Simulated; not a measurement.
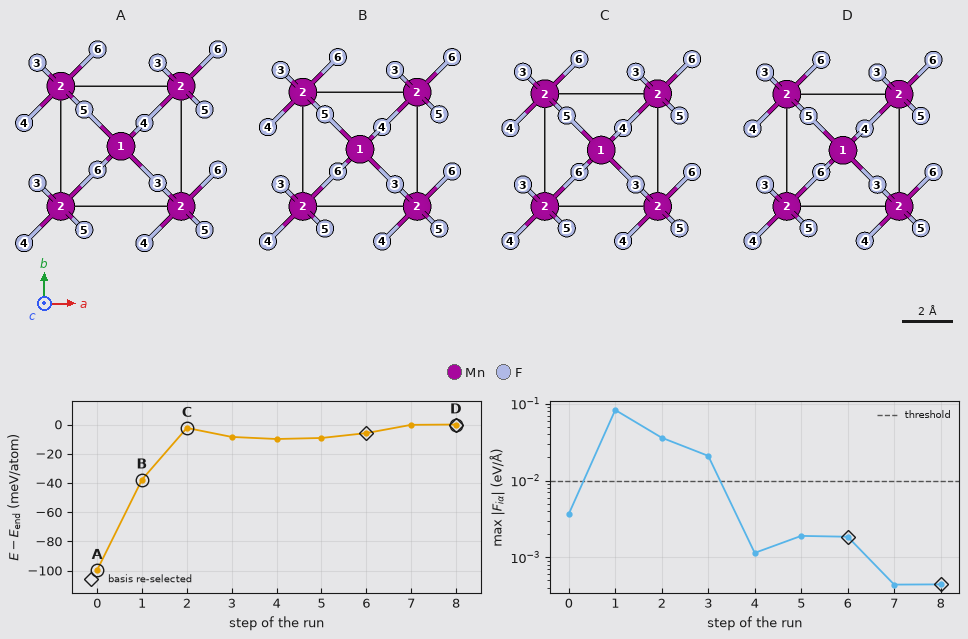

Frames of a relaxation of a crystal of MnF2 (set up in P4_2/mnm), marked on the history of the run. A ball-and-stick model of the cell of the calculation, seen along the c axis.

The run lets cell and atoms move.

Level of theory: Kohn-Sham DFT of a periodic cell, PBEsol, built-in PAW.

The input:
```yaml
crystal:
  lattice:
    - [4.8738, 0.0, 0.0]
    - [0.0, 4.8738, 0.0]
    - [0.0, 0.0, 3.3107]
  atoms:
    - { symbol: Mn, position: [0.5, 0.5, 0.5], spin: 4.0 }
    - { symbol: Mn, position: [0.0, 0.0, 0.0], spin: 4.0 }
    - { symbol: F, position: [0.8053, 0.1947, 0.5] }
    - { symbol: F, position: [0.6947, 0.6947, 0.0] }
    - { symbol: F, position: [0.1947, 0.8053, 0.5] }
    - { symbol: F, position: [0.3053, 0.3053, 0.0] }
hamiltonian:
  xc: pbesol
  pseudopotentials: { kind: paw }
magnetization:
  spin_polarized: true
kpoints:
  mp_grid: { grid: [6, 6, 8] }
scf:
  occupations: { method: fermi_dirac, width: 0.05 }
output:
  forces: true
  stress: true
  eigenvalues: true
relax:
  f_tol: 0.01
  max_steps: 40
  cell: { stress_tol: 0.05, p_target: 20.0 }
```

Launched with:
```bash
dft run input.yaml --threads 2 --pin off --max-ram 5632MiB --backend cpu --events-out ev --progress --plain --runs-dir out
```

Q: Describe the path.

A: The largest moves relative to the cell, 0.006 Å, are those of F3, F4, F5 and F6. F3 goes along [1 −1 0]. Mn stays in place. The volume changes by −14.7 %, with a = b 4.874 → 4.548 Å (−6.7 %), c 3.311 → 3.244 Å (−2.0 %). Among the contacts that change: Mn1–F3 2.104 → 1.969 Å, Mn1–F4 2.131 → 2.046 Å. Bond angles that change, for instance: F4–Mn1–F4 101.9° → 104.9°, Mn2–F3–Mn2 101.9° → 104.9°, F4–Mn1–F6 78.1° → 75.1°. The space group stays P4_2/mnm (No. 136). Over 6 accepted moves (8 points after the start) the energy rises by 99.6 meV per atom. With the target pressure of 20 GPa, the enthalpy E + pV changes by −140 meV per atom. The largest force component goes from 0.0037 to 0.00044 eV/Å. Pressure: −0.68 GPa at the start and 20.00 GPa at the end. At 2 points the geometry stayed and the basis and grid were re-selected for the new cell (energy shift of 3.3 meV per atom at most each time). The run may lie on a higher electronic state than the lowest, so the end point isn't shown to be the ground-state structure. Cost: 78 s on 2 threads of Intel(R) Xeon(R) Platinum 8259CL CPU @ 2.50GHz (Skylake/Cascade Lake), with other jobs on the host, peak memory 0.59 GiB. Energy changes below include the shifts from bases selected anew. From step 0 to 1: volume −12.2 %, energy +61.9 meV per atom. From step 1 to 2: volume −2.8 %, energy +35.3 meV per atom. From step 2 to 8: energy +2.3 meV per atom.

| step | E − E(0), meV/atom | largest force component, eV/Å | pressure, GPa | volume, Å³/atom | note |
| --- | --- | --- | --- | --- | --- |
| 0 | 0.00 | 0.0037 | -0.68 | 13.107 |  |
| 1 | 61.91 | 0.0829 | 16.29 | 11.505 |  |
| 2 | 97.23 | 0.0361 | 21.09 | 11.180 |  |
| 3 | 91.08 | 0.0210 | 20.22 | 11.228 |  |
| 4 | 89.66 | 0.0011 | 19.93 | 11.239 |  |
| 5 | 90.36 | 0.0019 | 19.97 | 11.233 |  |
| 6 | 93.70 | 0.0019 | 19.29 | 11.233 | same geometry, new basis |
| 7 | 99.35 | 0.0004 | 20.03 | 11.185 |  |
| 8 | 99.57 | 0.0004 | 20.00 | 11.185 | same geometry, new basis |

Limits of the set-up: only the magnetic order of this start and cell was tried (total moment 10.0 μB per cell).
